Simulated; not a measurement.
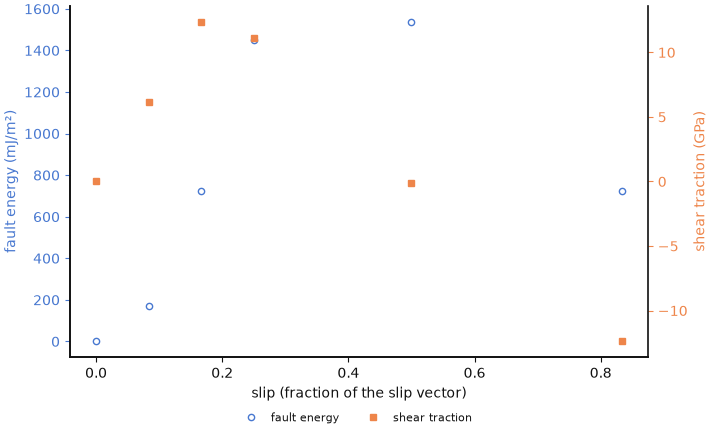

Plotted: fault energy and shear traction against slip for Ge, space group P6_3/mmc (No. 194).

Structure:
```yaml
crystal:
  lattice:
    - [-3.99565, 0.00000, 0.00000]
    - [-1.99782, -3.46033, 0.00000]
    - [0.00000, 0.00000, 13.20542]
  atoms:
    - { symbol: Ge, position: [0.66667, 0.66667, 0.65649] }
    - { symbol: Ge, position: [0.66667, 0.66667, 0.15649] }
    - { symbol: Ge, position: [0.33333, 0.33333, 0.90649] }
    - { symbol: Ge, position: [0.33333, 0.33333, 0.40649] }
    - { symbol: Ge, position: [0.66667, 0.66667, 0.84351] }
    - { symbol: Ge, position: [0.66667, 0.66667, 0.34351] }
    - { symbol: Ge, position: [0.33333, 0.33333, 0.09351] }
    - { symbol: Ge, position: [0.33333, 0.33333, 0.59351] }
```

Computed with an electronic-structure code: rigid slide of a crystal across a plane by tilting cell vector c, one fault a cell, unrelaxed, by plane-wave density functional theory with PAW datasets, free energies less that of the undisturbed cell; scalar-relativistic. Level: r2SCAN, no spin polarisation.

wave cutoff 500 eV; k mesh 10×10×3; occupations Gaussian; smearing width 0.03 eV; k shift (0, 0, 0) (mesh steps); start relaxed; height of the cut 0 (fraction of cell vector c); slip vector (1, 1) (multiples of cell vectors a and b).

The points at slip 0.6667 and 0.8333 follow from computed ones by symmetry.

The points at slip 0.3333, 0.4167 and 0.6667 are left out of the plot. What values does the calculation give there?

| slip (fraction of the slip vector) | fault energy (mJ/m²) | shear traction (GPa) |
| --- | --- | --- |
| 0.3333 | 1774.1 | −0.13 |
| 0.4167 | 1631.2 | −2.91 |
| 0.6667 | 1774.1 | 0.13 |

Caveats: narrow smearing for a metal; odd k mesh can miss points on the zone edge.

Cost: 7 of the runs behind this (r2SCAN single point; inputs of 8 atoms) took 9.4 to 39 s of wall time each (median 36 s), on 2 threads of Intel Xeon 6975P-C (Granite Rapids). Launch command: `dft run input.yaml --threads 2 --pin off --max-ram 5120MiB --backend cpu --events-out ev --progress --plain --runs-dir out`. The hosts were shared, and the program was a development build.
